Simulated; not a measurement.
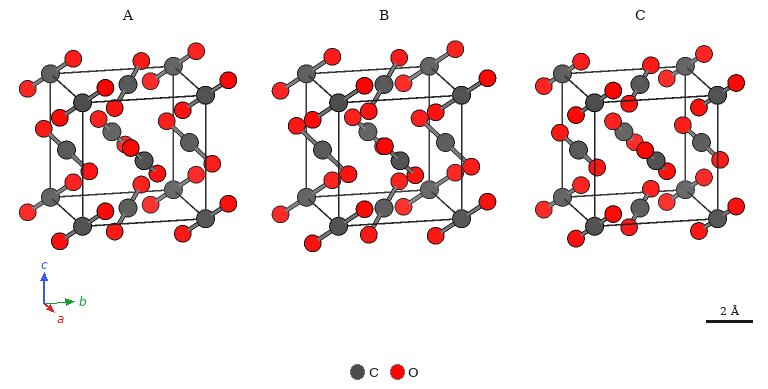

3 geometries from one relaxation of crystalline CO2 (set up in Pa-3), in shuffled order. Style: ball-and-stick. Shown: the cell of the calculation, slightly off an axis.

All numbers below come from DFT, PBE, plane-wave PAW, default files, scalar-relativistic. Settings: plane-wave cutoff 420 eV; k-point mesh 5 × 5 × 5; occupations fermi dirac; smearing width 0.01 eV; no spin polarisation; atoms relaxed in a fixed cell; force threshold 0.02 eV/Å; at most 60 steps.

**Put them in the order of the run, from the start to the converged end.**

B, A, C. They are steps 0, 1, 6, at +2762 meV per atom, +1344 meV per atom relative to the last. The largest moves, 0.46 Å, are those of O atoms. C stays in place. The cell stays as it was. Near-neighbour distances that change, for instance: C–O 1.626 → 1.168 Å. The space group stays Pa-3 (No. 205). The energy falls by 2762 meV per atom in 4 accepted moves (6 points after the start). The largest force component goes from 5.8 to 0.011 eV/Å. The line search rejected the trial step at point 3 of the run, counted from 0. 1 step only repeated the SCF at the same geometry. Cost: 69 s on 1 thread of Arm Neoverse N1, with other jobs on the host, peak memory 0.42 GiB.
